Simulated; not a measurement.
## TiAl3: a changed input and its effect

System: TiAl3 (I4/mmm, 4 atoms in the cell).
Method of run A: DFT PBE, scalar-relativistic, plane waves, PAW, no spin polarisation.

The structure derives from a Materials Project entry. Text and figures count atoms from 1; the logs count them from 0 in places.

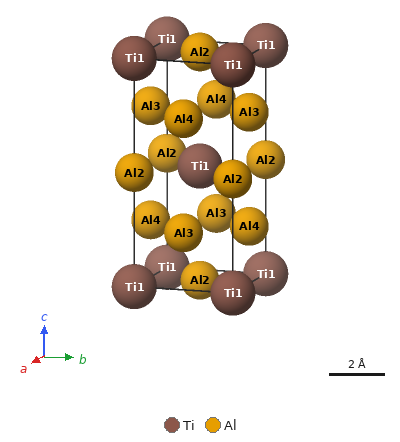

Figure 1. The structure as given in the input (spheres-only view of the cell 2 times as large as that of the calculation, set on its symmetry axes, seen slightly off an axis; atoms are numbered from 1 in the order of the input).

Input, run A:
```yaml
crystal:
  lattice:
    - [-1.9111067713, 1.9111067713, 4.2806687947]
    - [1.9111067713, -1.9111067713, 4.2806687947]
    - [1.9111067713, 1.9111067713, -4.2806687947]
  atoms:
    - { symbol: Ti, position: [0.0, 0.0, 0.0] }
    - { symbol: Al, position: [0.5, 0.5, 0.0] }
    - { symbol: Al, position: [0.75, 0.25, 0.5] }
    - { symbol: Al, position: [0.25, 0.75, 0.5] }
basis:
  ecutwfc: 420
kpoints:
  mp_grid: { grid: [16, 16, 16] }
hamiltonian:
  xc: pbe
scf:
  occupations: { method: gaussian, width: 0.1 }
output:
  forces: true
  stress: true
  eigenvalues: true
  populations: true
```

Command:
```bash
dft run input.yaml --threads 1 --pin off --max-ram 2560MiB --backend cpu --events-out ev --progress --plain --runs-dir out
```

Hardware: 1 thread of Arm Neoverse V2, 24 GiB of memory available, shared host.

Output, shortened to warnings, some set-up lines, iterations and results (run A):
```
Basis set: ecut = 420 eV, 1203 PW (Γ), exchange–correlation on 72×72×72 points (8 copies of the dense FFT grid, shifted against one another)
Symmetry: 16 space group operations
k-points: 349 of 4096
Initial density: superposition of atomic densities (neutral atoms: chi_scale 0, normalization atom), corrected by the library's trained network
[...]
SCF iter   1: F=—  HF=-4113.759594 eV  |F-HF|=—  |Δ(HF+E_count)|=         —  Δρ=3.19e-3  dr2=9.19e-3  ethr=1.77e-3  ⟨swp⟩=5.4  Hψ=30141  notcnv=0
SCF iter   2: F=—  HF=-4113.758405 eV  |F-HF|=—  |Δ(HF+E_count)|=   1.19e-3  Δρ=1.57e-3  dr2=2.14e-3  ethr=4.38e-5  ⟨swp⟩=1.0  Hψ=8027  notcnv=0
SCF iter   3: F=—  HF=-4113.758133 eV  |F-HF|=—  |Δ(HF+E_count)|=   2.72e-4  Δρ=2.96e-4  dr2=6.16e-5  ethr=1.02e-5  ⟨swp⟩=2.0  Hψ=6125  notcnv=0
SCF iter   4: F=—  HF=-4113.758135 eV  |F-HF|=—  |Δ(HF+E_count)|=   2.41e-6  Δρ=3.85e-5  dr2=1.16e-6  ethr=2.93e-7  ⟨swp⟩=2.5  Hψ=7319  notcnv=0
SCF iter   5: F=-4113.758135 eV  HF=-4113.758135 eV  |F-HF|=4.85e-9  |Δ(HF+E_count)|=   1.92e-7  Δρ=8.46e-6  dr2=3.36e-8  ethr=5.50e-9  ⟨swp⟩=2.4  Hψ=7454  notcnv=0
SCF iter   6: F=-4113.758135 eV  HF=-4113.758135 eV  |F-HF|=8.67e-10  |Δ(HF+E_count)|=  9.98e-10  Δρ=1.55e-6  dr2=1.78e-9  ethr=1.60e-10  ⟨swp⟩=2.6  Hψ=17313  notcnv=0
SCF 1 converged in 6 iterations: F = -4113.758135 eV  dr2 = 1.78e-9
SCF converged after 6 iterations
Free energy (F): -4113.758135 eV
Harris-Foulkes:  -4113.758135 eV  (|F-HF|=8.67e-10)
Internal energy: -4113.749506 eV  (E = F + TS)
E sigma→0 (E₀):  -4113.753820 eV
Entropy (-TS):   -0.008629 eV (-2.157 meV/atom)
Fermi energy:    9.712349 eV
--- Per-component energies (eV) ---
  E_band       = -149.955448
  E_kinetic    = 344.416433
  E_local      = -1187.458959  (includes V_loc(G=0)·N_el)
  E_nonlocal   = 40.367538
  E_hartree    = 523.522191
  E_xc         = -218.404121
  E_vxc        = -211.108896  (∫ρ·V_xc dr)
  E_paw        = -2450.801945  (= ΣΔE_a)
  E_vpaw       = -183.214710  (= ΣTr[D̂ρ^β])
  E_aug_tail   = 0.000113  (compensation charges beyond the density's cutoff)
  E_ewald      = -1165.390755
  E_smearing   = -0.008629  (= −TS)
  E_closure    = 0.000000  (closes the sum)
  Σ components = -4113.758135   (vs F -4113.758135, Δ=0.00e0)
--- Forces (eV/Å), atoms counted from 1 ---
  atom   1  Ti    -0.00000000     0.00000000     0.00000000
  atom   2  Al    -0.00000000    -0.00000000     0.00000000
  atom   3  Al    -0.00000000     0.00000000     0.00000000
  atom   4  Al     0.00000000    -0.00000000     0.00000000
  max |Σ_I F_I| component: 2.47e-31 eV/Å
--- Stress (GPa, compression-positive) ---
        2.067794      -0.000000       0.000000
       -0.000000       2.067794       0.000000
        0.000000       0.000000       2.153655
  P = ⅓ Tr σ = 2.0964 GPa (20.964 kbar)
--- Löwdin populations: 4 sites ---
  site symbol       q [e]
     0     Ti     11.5196
     1     Al      3.0844
     2     Al      3.1241
     3     Al      3.1241
  spilling = 0.007035 (of n_electrons = 21.000000)
```

The input of run B differs as follows (lines with − go, lines with + come):
```diff
-  mp_grid: { grid: [16, 16, 16] }
+  mp_grid: { grid: [6, 6, 6] }
-  populations: true
```

Predict how the results change.

The free energy of run B is 1.2 meV per atom lower, which measures how much it depends on this numerical setting. The number of SCF iterations is the same. The irreducible k-points go from 349 to 30.

Output, shortened to warnings, some set-up lines, iterations and results (run B):
```
Basis set: ecut = 420 eV, 1203 PW (Γ), exchange–correlation on 72×72×72 points (8 copies of the dense FFT grid, shifted against one another)
Symmetry: 16 space group operations
k-points: 30 of 216
Initial density: superposition of atomic densities (neutral atoms: chi_scale 0, normalization atom), corrected by the library's trained network
[...]
SCF iter   1: F=—  HF=-4113.764413 eV  |F-HF|=—  |Δ(HF+E_count)|=         —  Δρ=3.39e-3  dr2=1.11e-2  ethr=1.77e-3  ⟨swp⟩=5.3  Hψ=2568  notcnv=0
SCF iter   2: F=—  HF=-4113.763029 eV  |F-HF|=—  |Δ(HF+E_count)|=   1.38e-3  Δρ=1.51e-3  dr2=2.19e-3  ethr=5.31e-5  ⟨swp⟩=1.0  Hψ=690  notcnv=0
SCF iter   3: F=—  HF=-4113.762787 eV  |F-HF|=—  |Δ(HF+E_count)|=   2.41e-4  Δρ=3.19e-4  dr2=5.74e-5  ethr=1.04e-5  ⟨swp⟩=2.0  Hψ=515  notcnv=0
SCF iter   4: F=—  HF=-4113.762793 eV  |F-HF|=—  |Δ(HF+E_count)|=   5.18e-6  Δρ=4.74e-5  dr2=1.46e-6  ethr=2.73e-7  ⟨swp⟩=2.0  Hψ=597  notcnv=0
SCF iter   5: F=-4113.762792 eV  HF=-4113.762792 eV  |F-HF|=3.01e-9  |Δ(HF+E_count)|=   2.67e-7  Δρ=7.03e-6  dr2=2.35e-8  ethr=6.93e-9  ⟨swp⟩=1.7  Hψ=586  notcnv=0
SCF iter   6: F=-4113.762792 eV  HF=-4113.762792 eV  |F-HF|=6.12e-10  |Δ(HF+E_count)|=   1.18e-9  Δρ=1.17e-6  dr2=1.23e-9  ethr=1.12e-10  ⟨swp⟩=2.8  Hψ=1522  notcnv=0
SCF 1 converged in 6 iterations: F = -4113.762792 eV  dr2 = 1.23e-9
SCF converged after 6 iterations
Free energy (F): -4113.762792 eV
Harris-Foulkes:  -4113.762792 eV  (|F-HF|=6.12e-10)
Internal energy: -4113.756292 eV  (E = F + TS)
E sigma→0 (E₀):  -4113.759542 eV
Entropy (-TS):   -0.006500 eV (-1.625 meV/atom)
Fermi energy:    9.717654 eV
--- Per-component energies (eV) ---
  E_band       = -150.061678
  E_kinetic    = 344.389411
  E_local      = -1187.328155  (includes V_loc(G=0)·N_el)
  E_nonlocal   = 40.354365
  E_hartree    = 523.415662
  E_xc         = -218.403785
  E_vxc        = -211.108430  (∫ρ·V_xc dr)
  E_paw        = -2450.793147  (= ΣΔE_a)
  E_vpaw       = -183.199321  (= ΣTr[D̂ρ^β])
  E_aug_tail   = 0.000113  (compensation charges beyond the density's cutoff)
  E_ewald      = -1165.390755
  E_smearing   = -0.006500  (= −TS)
  E_closure    = -0.000000  (closes the sum)
  Σ components = -4113.762792   (vs F -4113.762792, Δ=0.00e0)
--- Forces (eV/Å), atoms counted from 1 ---
  atom   1  Ti    -0.00000000     0.00000000     0.00000000
  atom   2  Al     0.00000000     0.00000000     0.00000000
  atom   3  Al     0.00000000    -0.00000000     0.00000000
  atom   4  Al     0.00000000     0.00000000     0.00000000
  max |Σ_I F_I| component: 3.45e-31 eV/Å
--- Stress (GPa, compression-positive) ---
        2.030620       0.000000       0.000000
        0.000000       2.030620       0.000000
       -0.000000      -0.000000       2.246148
  P = ⅓ Tr σ = 2.1025 GPa (21.025 kbar)
```

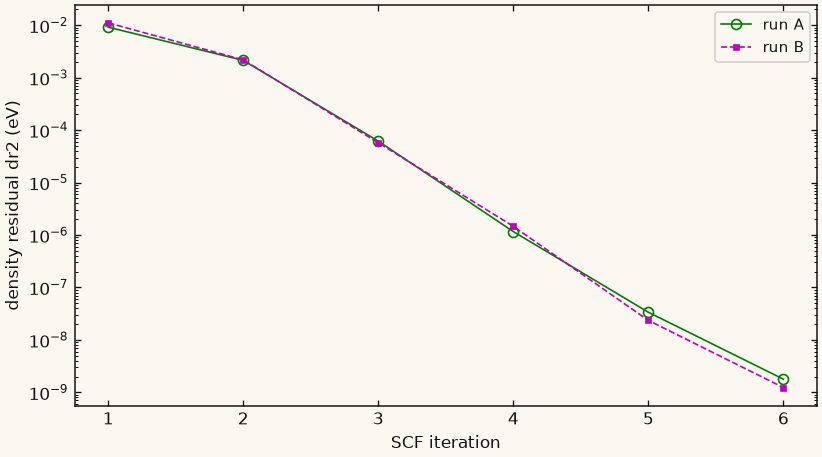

Figure 2. Convergence of the two runs: density residual dr2 against the SCF iteration. Run A takes 6 iterations in all, and run B takes 6.

The two runs side by side:

| quantity | run A | run B |
| --- | --- | --- |
| outcome | converged | converged |
| free energy per atom (eV) | −1028.4395 | −1028.4407 |
| energy per atom, smearing taken to zero (eV) | −1028.4385 | −1028.4399 |
| gap on the mesh (eV) | 0.00 | 0.00 |
| pressure (GPa) | 2.10 | 2.10 |
| largest force (eV/Å) | 0.000 | 0.000 |
| SCF iterations | 6 | 6 |
| irreducible k-points | 349 | 30 |
| plane waves at Γ | 1203 | 1203 |
| wall time (shared host) | 20 s | 1.8 s |
